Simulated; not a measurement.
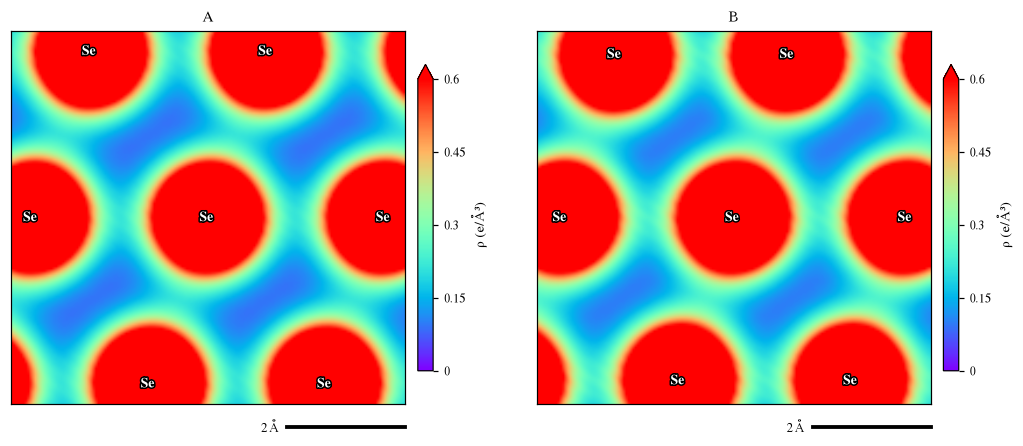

Se. The valence pseudo-density of two cells that differ in size and shape, on the (11̄0) plane of each (indices in the axes of the calculation cell), at one length scale and on one colour scale: A has 20.8 Å³ an atom and B 19.8.

Theory: DFT PBEsol, scalar-relativistic, plane waves, PAW.

Core electrons are frozen (PAW), and the valence fields are smoothed inside the atomic spheres.

The larger cell:

```xyz
1
Lattice="-1.7321 1.7321 1.7321 1.7321 -1.7321 1.7321 1.7321 1.7321 -1.7321" Properties=species:S:1:pos:R:3 pbc="T T T"
Se    0.0000    0.0000    0.0000
```

The smaller cell: a = 2.997 Å, b = 2.943 Å, c = 2.935 Å, α = 109.52°, β = 109.99°, γ = 109.57°.

**What changes from the larger cell to the smaller?**

From the larger cell to the smaller, one Se–Se contact goes from 3.00 to 2.94 Å, and the density at its midpoint from 0.21 to 0.25 e/Å³; the pressure goes from −6 to −2.1 GPa.

Timing: of two timed runs behind this (PBEsol single point), the shorter took 8.7 s of wall time and the longer 96 s, on one thread (processor not recorded). The program was a development build.
